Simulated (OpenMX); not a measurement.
**A series of single points on Ta**

System: Ta (Fm-3m, 1 atom in the cell).
Method: Kohn-Sham DFT of a periodic cell, PBE, OpenMX 2013 PBE set, no spin polarisation (OpenMX 3.8.5).

The 7 runs differ only in the geometry, by an even scaling of the cell at fixed fractional positions. The structure derives from an entry of the Crystallography Open Database.

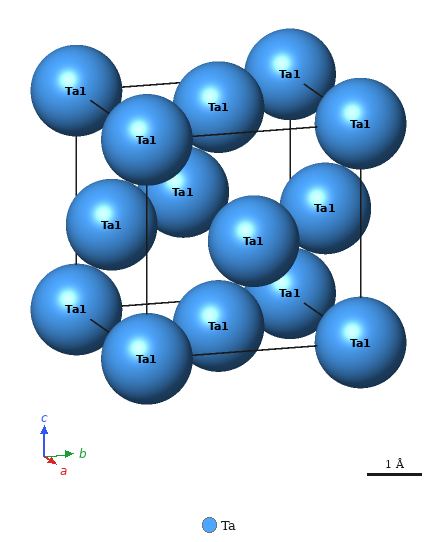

Figure 1. The structure of run 4 (spheres-only view of the cell 4 times as large as that of the calculation, set on its symmetry axes, seen slightly off an axis; atoms are numbered from 1 in the order of the input).

## Input of run 4
```
System.CurrrentDirectory             ./
System.Name                          Ta
DATA.PATH                            ./DFT_DATA13
level.of.stdout                      1
level.of.fileout                     1
Species.Number                       1
<Definition.of.Atomic.Species
  Ta  Ta7.0-s3p2d2f1         Ta_PBE13
Definition.of.Atomic.Species>

Atoms.Number                         1
Atoms.SpeciesAndCoordinates.Unit     FRAC
<Atoms.SpeciesAndCoordinates
    1  Ta    0.0000000000    0.0000000000    0.0000000000   6.500  6.500
Atoms.SpeciesAndCoordinates>

Atoms.UnitVectors.Unit               Ang
<Atoms.UnitVectors
     0.0000000000    2.1100000000    2.1100000000
     2.1100000000    0.0000000000    2.1100000000
     2.1100000000    2.1100000000    0.0000000000
Atoms.UnitVectors>

scf.XcType                           GGA-PBE
scf.SpinPolarization                 off
scf.ElectronicTemperature            580.226
scf.energycutoff                     400.0
scf.maxIter                          100
scf.EigenvalueSolver                 band
scf.Kgrid                            11 11 11
scf.Mixing.Type                      rmm-diisk
scf.Init.Mixing.Weight               0.05
scf.Min.Mixing.Weight                0.001
scf.Max.Mixing.Weight                0.3
scf.Mixing.History                   25
scf.Mixing.StartPulay                8
scf.criterion                        1.0e-8
scf.stress.tensor                    on
MD.Type                              nomd
```

Command:
```bash
openmx Ta.dat -nt 1 > Ta.std
```

Run 5 has the same physical settings and fractional positions; its lattice vectors (Å) are:
```
   0.000000    2.123974    2.123974
   2.123974    0.000000    2.123974
   2.123974    2.123974    0.000000
```

## Results, with one run withheld

| run | volume per atom (Å³) | free energy per atom, from the lowest run given (meV) |
| --- | --- | --- |
| 1 | 17.661 | 47.27 |
| 2 | 18.036 | 20.76 |
| 3 | 18.412 | 5.27 |
| 4 | 18.788 | 0.00 |
| 5 | 19.164 | ? |
| 6 | 19.539 | 16.37 |
| 7 | 19.915 | 36.37 |

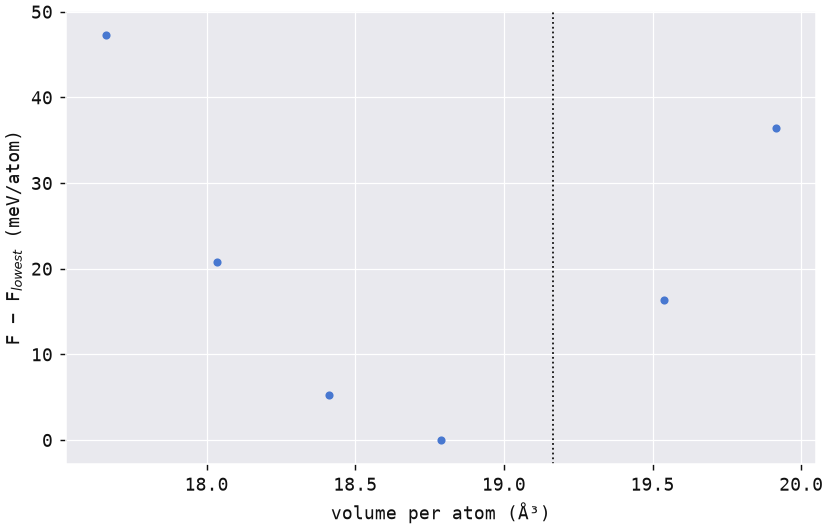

Figure 2. Free energy per atom of the runs given; the dotted line marks run 5.

What should run 5 give?

A cubic polynomial in V^(−2/3) (the Birch–Murnaghan form), fitted to the 6 runs given, misses them by at most 0.03 meV per atom. With x = V^(−2/3) − 0.14195 Å⁻², it reads F = 0.40101 + 1437.1 x + 1.2929e+06 x² − 1.175e+06 x³ (meV per atom). At run 5 it gives 4.00 meV per atom, and the run itself gives 3.95. The fit has its minimum at 18.808 Å³ per atom, where V d²F/dV² gives 196 GPa: the bulk modulus at this level, since symmetry fixes the shape and the positions.

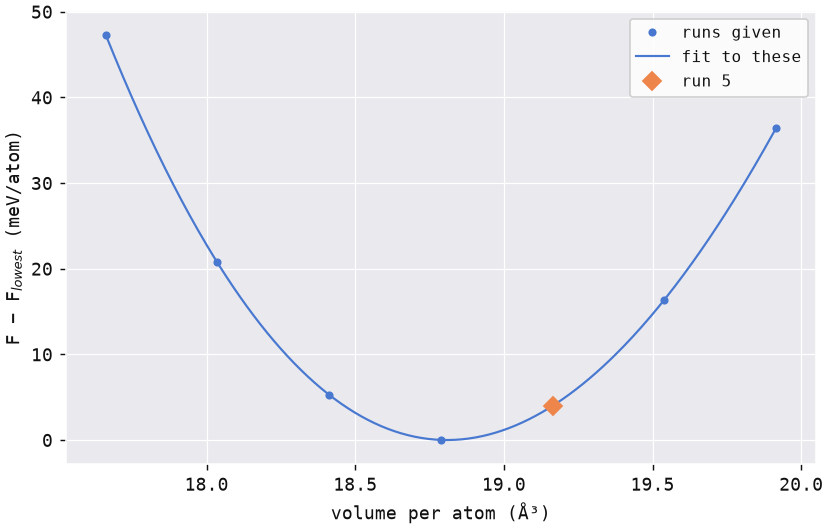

Figure 3. The fit and the withheld run.

## Some lines of the output (run 5)
```
[...]
  Cell_Volume =    129.322484832921 (Bohr^3)
        Total energy (Hartree) at MD = 1
   kloop=0
   kloop=1
   kloop=665
```

Notes: Spin–orbit coupling is left out, which matters for Ta. With a small basis of atomic orbitals these values can differ much from converged plane-wave results.

Timing: 7 timed runs behind this (PBE single point) took 63 to 72 s of wall time each (median 67 s), on one thread of Arm Neoverse V1. The hosts were shared, so the times are rough.
